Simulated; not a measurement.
**What a change does: single-point calculation on MoS2**

System: MoS2 (3 atoms in the cell).
Method of run A: DFT PBE, scalar-relativistic, plane waves, PAW, no spin polarisation.

The structure derives from an entry of the Crystallography Open Database. Text and figures count atoms from 1; the logs count them from 0 in places.

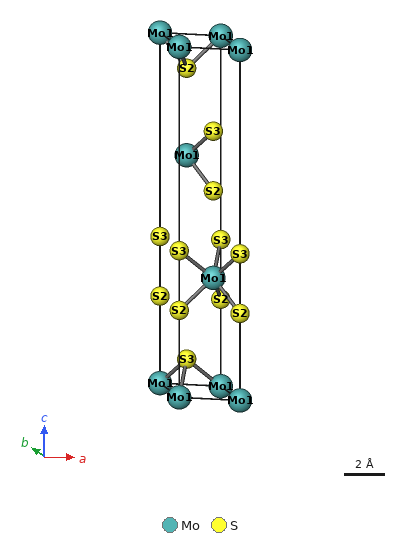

The structure as given in the input (ball-and-stick view of the cell 3 times as large as that of the calculation, set on its symmetry axes, seen slightly off an axis; atoms are numbered from 1 in the order of the input). An atom can appear more than once, as a periodic image. Near neighbours in the periodic cell (some may lie outside the picture): Mo has 6 S at 2.40 Å; S has 3 Mo at 2.40 Å.

### The input, run A
```yaml
crystal:
  lattice:
    - [1.580962695, 0.9127692375, 6.1274902416]
    - [-1.580962695, 0.9127692375, 6.1274902416]
    - [0.0, -1.8255384751, 6.1274902416]
  atoms:
    - { symbol: Mo, position: [6.3122e-06, 6.3122e-06, 6.3122e-06] }
    - { symbol: S, position: [0.751693915, 0.751693915, 0.751693915] }
    - { symbol: S, position: [0.5815997728, 0.5815997728, 0.5815997728] }
basis:
  ecutwfc: 420
  ecutrho_ratio: 4
kpoints:
  mp_grid: { grid: [12, 12, 12] }
hamiltonian:
  xc: pbe
scf:
  occupations: { method: gaussian, width: 0.05 }
output:
  forces: true
  stress: true
  eigenvalues: true
```

Command:
```bash
dft run input.yaml --threads 4 --pin off --max-ram 9216MiB --backend cpu --events-out ev --progress --plain --runs-dir out
```

Hardware: 4 threads of Intel Xeon @ 2.50GHz (Skylake/Cascade Lake), 12 GiB of memory available, shared host.

### Output, shortened to warnings, some set-up lines, iterations and results (run A)
```
Basis set: ecut = 420 eV, 1011 PW (Γ), FFT grids on a1−a3, a2−a3, a3, exchange–correlation on 48×48×90 points (8 copies of the dense FFT grid, shifted against one another)
Symmetry: 6 space group operations
k-points: 189 of 1728 (time reversal used)
Initial density: superposition of atomic densities (neutral atoms: chi_scale 0, normalization atom), corrected by the library's trained network
[...]
SCF iter   1: F=—  HF=-6762.754940 eV  |F-HF|=—  |Δ(HF+E_count)|=         —  Δρ=5.50e-3  dr2=4.25e-3  ethr=1.77e-3  ⟨swp⟩=5.9  Hψ=17657  notcnv=0
SCF iter   2: F=—  HF=-6762.759866 eV  |F-HF|=—  |Δ(HF+E_count)|=   4.93e-3  Δρ=3.13e-3  dr2=4.15e-3  ethr=1.63e-5  ⟨swp⟩=2.1  Hψ=6438  notcnv=0
SCF iter   3: F=—  HF=-6762.762689 eV  |F-HF|=—  |Δ(HF+E_count)|=   2.82e-3  Δρ=3.21e-3  dr2=1.37e-2  ethr=1.60e-5  ⟨swp⟩=2.0  Hψ=5237  notcnv=0  recentre
SCF iter   4: F=—  HF=-6762.761043 eV  |F-HF|=—  |Δ(HF+E_count)|=   1.65e-3  Δρ=1.29e-3  dr2=1.87e-4  ethr=1.60e-5  ⟨swp⟩=2.0  Hψ=4338  notcnv=0
SCF iter   5: F=—  HF=-6762.761503 eV  |F-HF|=—  |Δ(HF+E_count)|=   4.59e-4  Δρ=9.61e-5  dr2=6.82e-6  ethr=7.19e-7  ⟨swp⟩=2.0  Hψ=4884  notcnv=0
SCF iter   6: F=—  HF=-6762.761454 eV  |F-HF|=—  |Δ(HF+E_count)|=   4.83e-5  Δρ=5.31e-5  dr2=1.46e-6  ethr=2.62e-8  ⟨swp⟩=2.3  Hψ=4805  notcnv=0
SCF iter   7: F=—  HF=-6762.761455 eV  |F-HF|=—  |Δ(HF+E_count)|=   5.73e-7  Δρ=2.28e-5  dr2=1.77e-7  ethr=5.60e-9  ⟨swp⟩=2.4  Hψ=4841  notcnv=0
SCF iter   8: F=-6762.761455 eV  HF=-6762.761455 eV  |F-HF|=2.40e-8  |Δ(HF+E_count)|=   2.50e-7  Δρ=5.76e-6  dr2=8.39e-9  ethr=3.85e-10  ⟨swp⟩=5.7  Hψ=13335  notcnv=0
SCF 1 converged in 8 iterations: F = -6762.761455 eV  dr2 = 8.39e-9
SCF converged after 8 iterations
Free energy (F): -6762.761455 eV
Harris-Foulkes:  -6762.761455 eV  (|F-HF|=2.40e-8)
Internal energy: -6762.761455 eV  (E = F + TS)
E sigma→0 (E₀):  -6762.761455 eV
Fermi energy:    11.543576 eV
--- Per-component energies (eV) ---
  E_band       = -152.261406
  E_kinetic    = 656.575415
  E_local      = -1940.268622  (includes V_loc(G=0)·N_el)
  E_nonlocal   = 199.235639
  E_hartree    = 745.474436
  E_xc         = -378.768329
  E_vxc        = -405.372186  (∫ρ·V_xc dr)
  E_paw        = -4401.560783  (= ΣΔE_a)
  E_vpaw       = -153.380188  (= ΣTr[D̂ρ^β])
  E_aug_tail   = 0.000040  (compensation charges beyond the density's cutoff)
  E_ewald      = -1643.449251
  E_smearing   = -0.000000  (= −TS)
  E_closure    = 0.000000  (closes the sum)
  Σ components = -6762.761455   (vs F -6762.761455, Δ=0.00e0)
--- Forces (eV/Å), atoms counted from 1 ---
  atom   1  Mo     0.00000000    -0.00000000     0.00058539
  atom   2  S     -0.00000000     0.00000000    -0.00140610
  atom   3  S      0.00000000    -0.00000000     0.00086187
  max |Σ_I F_I| component: 4.12e-5 eV/Å
--- Stress (GPa, compression-positive) ---
        2.951877       0.000000      -0.000000
        0.000000       2.951877      -0.000000
       -0.000000      -0.000000       2.959157
  P = ⅓ Tr σ = 2.9543 GPa (29.543 kbar)
```

The input of run B differs as follows (lines with − go, lines with + come):
```diff
-    - [1.580962695, 0.9127692375, 6.1274902416]
-    - [-1.580962695, 0.9127692375, 6.1274902416]
-    - [0.0, -1.8255384751, 6.1274902416]
+    - [1.5814998946, 0.9130793898, 6.1233282105]
+    - [-1.5814998946, 0.9130793898, 6.1233282105]
+    - [0.0, -1.8261587797, 6.1233282105]
-    - { symbol: Mo, position: [6.3122e-06, 6.3122e-06, 6.3122e-06] }
-    - { symbol: S, position: [0.751693915, 0.751693915, 0.751693915] }
-    - { symbol: S, position: [0.5815997728, 0.5815997728, 0.5815997728] }
+    - { symbol: Mo, position: [0.0, 0.0, 0.0], spin: 2.0 }
+    - { symbol: S, position: [0.7484, 0.7484, 0.7484] }
+    - { symbol: S, position: [0.5849, 0.5849, 0.5849] }
+  populations: true
+magnetization:
+  spin_polarized: true
```

What does this change do to the results?

With the same functional and potentials, run B lies 25.7 meV per atom higher. The gap on the mesh goes from 0.90 to 0.64 eV. The pressure goes from 2.95 to 9.27 GPa. The largest force goes from 0.001 to 1.292 eV/Å. With spin allowed, the absolute moment of the cell comes to 0.00 μB. The SCF takes 13 iterations against 8. On the same kind of shared host run B took about 3.6 times as long. The two runs start from different initial densities, which also moves the count.

### Output, shortened to warnings, some set-up lines, iterations and results (run B)
```
WARN: the starting moments were not kept: the SCF closed with an absolute magnetisation of 1.1e-6 μB, where they sum to 2 μB in size (1 site). That is at most 0.1 of that sum. Measured as dr2_m measures the in/out step, that magnetisation stands 1.7e-13 eV from none, at or under the dr2_threshold of 1.0e-7 eV: it is no larger than a step whose dr2_m would equal this threshold. The system may hold …
Basis set: ecut = 420 eV, 1011 PW (Γ), FFT grids on a1−a3, a2−a3, a3, exchange–correlation on 48×48×90 points (8 copies of the dense FFT grid, shifted against one another)
Symmetry: 6 space group operations
k-points: 189 of 1728 (time reversal used)
Initial density: superposition of atomic densities (chi_scale 0.1, normalization cell)
[...]
SCF iter   1: F=—  HF=-6764.397909 eV  |F-HF|=—  |Δ(HF+E_count)|=         —  Δρ=7.13e-2 (↑7.13e-2 ↓3.30e-2)  dr2=4.11e0  dr2_m=7.89e-1  M=0.000 μB ∫|m|=0.207 μB  β_m=0.30  …
SCF iter   2: F=—  HF=-6762.998546 eV  |F-HF|=—  |Δ(HF+E_count)|=    1.40e0  Δρ=3.43e-2 (↑3.43e-2 ↓3.03e-2)  dr2=5.22e-1  dr2_m=3.96e-1  M=0.000 μB ∫|m|=0.164 μB  β_m=0.35  …
SCF iter   3: F=—  HF=-6762.768653 eV  |F-HF|=—  |Δ(HF+E_count)|=   2.30e-1  Δρ=2.30e-2 (↑2.30e-2 ↓1.70e-2)  dr2=1.20e-1  dr2_m=1.58e-1  M=0.000 μB ∫|m|=0.125 μB  β_m=0.43  …
SCF iter   4: F=—  HF=-6762.686785 eV  |F-HF|=—  |Δ(HF+E_count)|=   8.19e-2  Δρ=8.86e-3 (↑6.81e-3 ↓8.86e-3)  dr2=2.50e-2  dr2_m=2.48e-2  M=0.000 μB ∫|m|=0.068 μB  β_m=0.51  …
SCF iter   5: F=—  HF=-6762.684256 eV  |F-HF|=—  |Δ(HF+E_count)|=   2.53e-3  Δρ=8.97e-4 (↑8.97e-4 ↓8.78e-4)  dr2=1.75e-4  dr2_m=3.04e-4  M=0.000 μB ∫|m|=0.021 μB  β_m=0.75  …
SCF iter   6: F=—  HF=-6762.684518 eV  |F-HF|=—  |Δ(HF+E_count)|=   2.61e-4  Δρ=3.14e-4 (↑1.64e-4 ↓3.14e-4)  dr2=1.67e-4  dr2_m=1.17e-5  M=0.000 μB ∫|m|=0.004 μB  β_m=0.76  …
SCF iter   7: F=—  HF=-6762.684554 eV  |F-HF|=—  |Δ(HF+E_count)|=   3.66e-5  Δρ=1.87e-4 (↑1.79e-4 ↓1.87e-4)  dr2=2.82e-4  dr2_m=1.25e-6  M=0.000 μB ∫|m|=0.001 μB  β_m=0.51  …
SCF iter   8: F=—  HF=-6762.684499 eV  |F-HF|=—  |Δ(HF+E_count)|=   5.54e-5  Δρ=4.23e-5 (↑4.23e-5 ↓3.89e-5)  dr2=1.00e-6  dr2_m=5.10e-7  M=0.000 μB ∫|m|=0.001 μB  β_m=0.61  …
SCF iter   9: F=—  HF=-6762.684499 eV  |F-HF|=—  |Δ(HF+E_count)|=   7.31e-7  Δρ=1.18e-5 (↑1.11e-5 ↓1.18e-5)  dr2=2.75e-8  dr2_m=5.07e-8  M=0.000 μB ∫|m|=0.000 μB  β_m=0.71  …
SCF iter  10: F=—  HF=-6762.684500 eV  |F-HF|=—  |Δ(HF+E_count)|=   7.87e-8  Δρ=2.66e-6 (↑2.56e-6 ↓2.66e-6)  dr2=8.54e-9  dr2_m=1.85e-9  M=0.000 μB ∫|m|=0.000 μB  β_m=0.66  …
SCF iter  11: F=—  HF=-6762.684500 eV  |F-HF|=—  |Δ(HF+E_count)|=  8.38e-10  Δρ=9.82e-7 (↑9.82e-7 ↓8.69e-7)  dr2=1.77e-10  dr2_m=3.66e-10  M=0.000 μB ∫|m|=0.000 μB  β_m=0.73  …
SCF iter  12: F=—  HF=-6762.684500 eV  |F-HF|=—  |Δ(HF+E_count)|=  7.77e-10  Δρ=1.94e-7 (↑1.94e-7 ↓1.80e-7)  dr2=6.92e-12  dr2_m=1.43e-11  M=0.000 μB ∫|m|=0.000 μB  β_m=0.80  …
SCF iter  13: F=-6762.684500 eV  HF=-6762.684500 eV  |F-HF|=1.82e-12  |Δ(HF+E_count)|=  2.73e-11  Δρ=5.19e-8 (↑5.19e-8 ↓4.18e-8)  dr2=3.51e-12  dr2_m=7.88e-13  M=0.000 μB …
SCF 1 converged in 13 iterations: F = -6762.684500 eV  dr2 = 3.51e-12
WARN: the starting moments were not kept: the SCF closed with an absolute magnetisation of 1.1e-6 μB, where they sum to 2 μB in size (1 site). That is at most 0.1 of that sum. Measured as dr2_m measures the in/out step, that magnetisation stands 1.7e-13 eV from none, at or under the dr2_threshold …
SCF converged after 13 iterations
Magnetization: 0.0000 μB (13.0000 up, 13.0000 down)
Absolute magnetization: 0.0000 μB (∫|ρ↑−ρ↓|, with the PAW one-centre terms)
Spin contamination: 0.0000 ħ² per cell (⟨S²⟩ above its minimum at these occupations)
Per-site moments (μB) at R_I (Å): [(1.0195185125188331e-7, 0.9752095170266714), (-4.555703870112138e-8, 0.9752095170266714), (-4.7751496242945296e-8, 0.9753699517410133)]
Free energy (F): -6762.684500 eV
Harris-Foulkes:  -6762.684500 eV  (|F-HF|=1.82e-12)
Internal energy: -6762.684500 eV  (E = F + TS)
E sigma→0 (E₀):  -6762.684500 eV
Fermi energy:    11.577946 eV
--- Per-component energies (eV) ---
  E_band       = -154.822702
  E_kinetic    = 660.140744
  E_local      = -2029.173340  (includes V_loc(G=0)·N_el)
  E_nonlocal   = 199.517995
  E_hartree    = 787.663669
  E_xc         = -379.931069
  E_vxc        = -406.914112  (∫ρ·V_xc dr)
  E_paw        = -4401.845040  (= ΣΔE_a)
  E_vpaw       = -153.721279  (= ΣTr[D̂ρ^β])
[...]
```

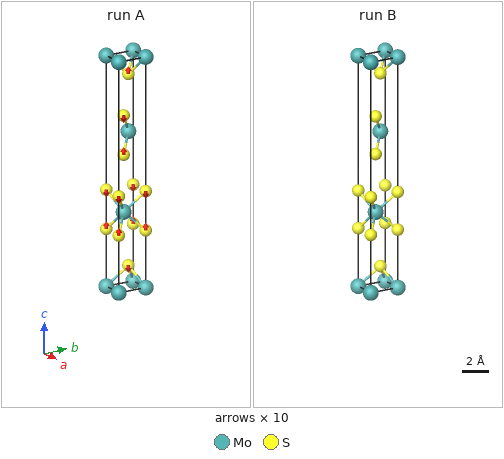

The two input geometries at one scale (ball-and-stick view of the cell 3 times as large as that of the calculation, set on its symmetry axes, seen slightly off an axis). The red arrows on the first give the shifts of the atoms relative to the cell, magnified 10 times. The largest moves relative to the cell, 0.061 Å, are those of S atoms. Mo stays in place. The drawn cell changes at constant volume: a = b 3.162 → 3.163 Å (0.0 %), c 18.382 → 18.370 Å (−0.1 %). Among the contacts that change: Mo–S 2.404 → 2.365 Å.

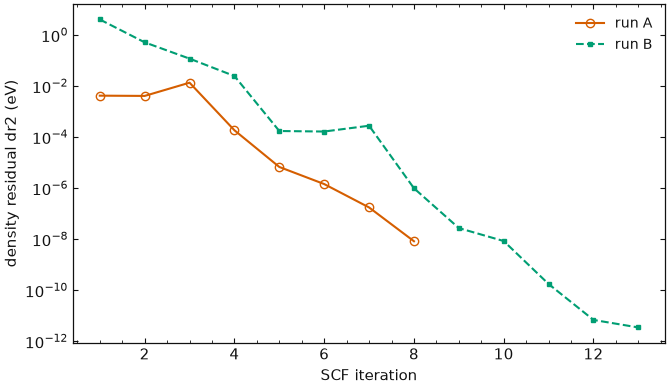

Convergence of the two runs: density residual dr2 against the SCF iteration. Run A takes 8 iterations in all, and run B takes 13.

### The two runs side by side

| quantity | run A | run B |
| --- | --- | --- |
| outcome | converged | converged |
| free energy per atom (eV) | −2254.2538 | −2254.2282 |
| gap on the mesh (eV) | 0.90 | 0.64 |
| pressure (GPa) | 2.95 | 9.27 |
| largest force (eV/Å) | 0.001 | 1.292 |
| SCF iterations | 8 | 13 |
| irreducible k-points | 189 | 189 |
| plane waves at Γ | 1011 | 1011 |
| net moment of the cell (μB) | – | 0.00 |
| absolute moment of the cell (μB) | – | 0.00 |
| wall time (shared host) | 5.7 s | 20 s |

For run B: Warnings: starting moments were lost or changed.
